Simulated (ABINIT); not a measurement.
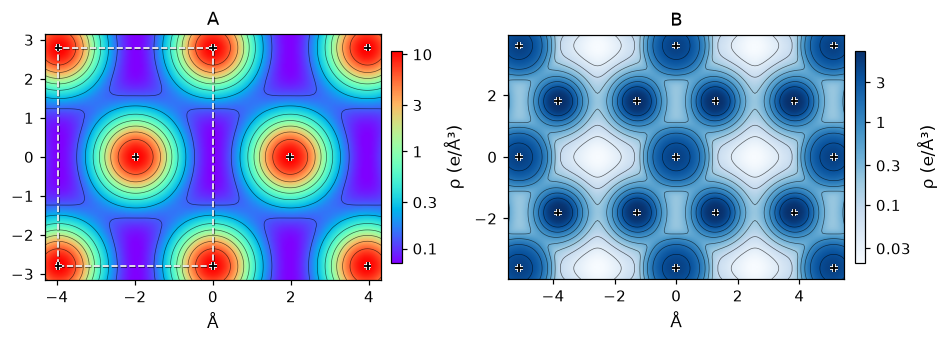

The valence electron density of 2 systems, each on a plane through atoms (crosses mark nuclei in the plane).

All numbers below come from Kohn-Sham DFT of a periodic cell, BP86, JTH PAW PBE v2.0 (ABINIT 10.8.3).

System 1: HfO₂, the (110) plane of the conventional cell. Space group Fm-3m; computed pressure about −6 GPa in this cell.

```
Hf O
1.0
     5.11500    0.00000    0.00000
     0.00000    5.11500    0.00000
     0.00000    0.00000    5.11500
Hf O
4 8
Direct
  0.00000 0.00000 0.00000
  0.50000 0.50000 0.00000
  0.50000 0.00000 0.50000
  0.00000 0.50000 0.50000
  0.75000 0.25000 0.25000
  0.25000 0.75000 0.25000
  0.25000 0.25000 0.75000
  0.75000 0.75000 0.75000
  0.25000 0.25000 0.25000
  0.75000 0.75000 0.25000
  0.75000 0.25000 0.75000
  0.25000 0.75000 0.75000
```

System 2: Bi, the (11̄0) plane of the conventional cell. Space group Im-3m; a cell that goes back to a database of computed crystals (as listed there, or changed since), not necessarily the ambient phase.

```
CELL_PARAMETERS angstrom
3.96286 0.00000 0.00000
0.00000 3.96286 0.00000
0.00000 0.00000 3.96286
ATOMIC_POSITIONS crystal
Bi 0.00000 0.00000 0.00000
Bi 0.50000 0.50000 0.50000
```

**Match each panel to its system.**

Panel A is system 2, Bi: the plane holds Bi. Bi–Bi (3.43 Å): the density is about 0.15 e/Å³ at the midpoint. Panel B is system 1, HfO₂: the plane holds Hf and O. Hf–O (2.21 Å): ρ at the midpoint is about 0.57 e/Å³.

Of two timed runs behind this (BP86 band structure), the shorter needed 21 s of wall time and the longer 94 s, on one thread of Arm Neoverse V1. Launch command: `abinit run.abi > log 2>&1`. The hosts were shared with other jobs, which can slow a run.
